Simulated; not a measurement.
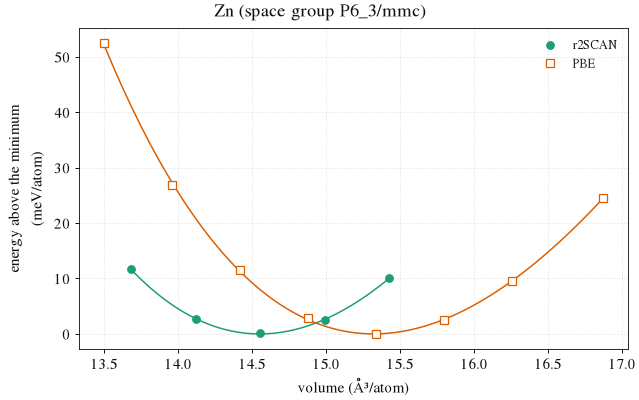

Energy above the minimum against volume, with one curve for each functional, for Zn (space group P6_3/mmc).

Settings that differ: r2SCAN: wave cutoff 500 eV; PBE: wave cutoff 420 eV.

The fitted equilibrium volumes, smallest first, are r2SCAN 14.55, PBE 15.32 Å³/atom. The fitted bulk moduli, smallest first, are PBE 60.3, r2SCAN 66.2 GPa.

Computed with an electronic-structure code: third-order Birch-Murnaghan fit to density functional energies at scaled volumes of the given relaxed cell, shape and atoms relaxed at each volume (as far as symmetry leaves them free); energies count from the fitted minimum; plane waves with PAW datasets, Γ-centred k mesh. All runs: no spin polarisation.

```tsv
setting	value
k mesh	18×18×8
occupations	Gaussian
smearing width	0.1 eV
```

Run times: 13 of the runs behind this (inputs of 2 atoms) took 17 to 89 s of wall time each (median 23 s), on one thread of Arm Neoverse V1 or Arm Neoverse V2. The hosts were shared, and the program was a development build.
